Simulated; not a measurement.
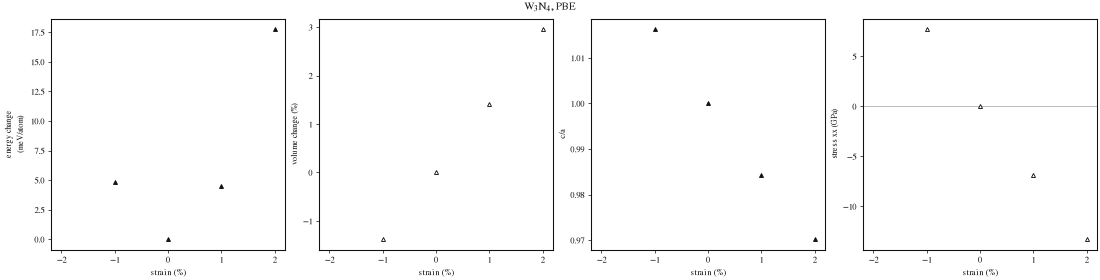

The plot gives the computed energy change, volume change, c/a and stress xx against strain for W₃N₄, space group Pm-3m (No. 221).

Cell as given: a = 4.216 Å, b = 4.216 Å, c = 4.216 Å, α = 90.00°, β = 90.00°, γ = 90.00°; 7 atoms.

Computed with an electronic-structure code: energy, stress and cell of a relaxed crystal along a series of strains, atoms and what the cell freedom names relaxed within the symmetry; stress is positive in compression; plane waves with PAW datasets, Γ-centred k mesh; energies extrapolated to zero smearing. Level: PBE, no spin polarisation.

wave cutoff 420 eV; k mesh 8×8×8; occupations Gaussian; smearing width 0.1 eV; strain kind biaxial in the ab plane; cell freedom length and tilt of c free.

The stress yy equals the stress xx.

The point at strain −2 % is left out of the plot. What does the calculation give there?

```tsv
strain (%)	energy change (meV/atom)	volume change (%)	c/a	stress xx (GPa)
-2	20.81	-2.77	1.0330	16.72
```

Wall-clock times with 7 atoms in the input: PBE single point, 2.7 s; PBE cell relaxation (4 runs), 32 to 50 s each. They ran on 2 threads of Intel Xeon Platinum 8259CL (Skylake/Cascade Lake). Each time covers all that its run computed. The hosts were shared with other jobs. The program was a development build.
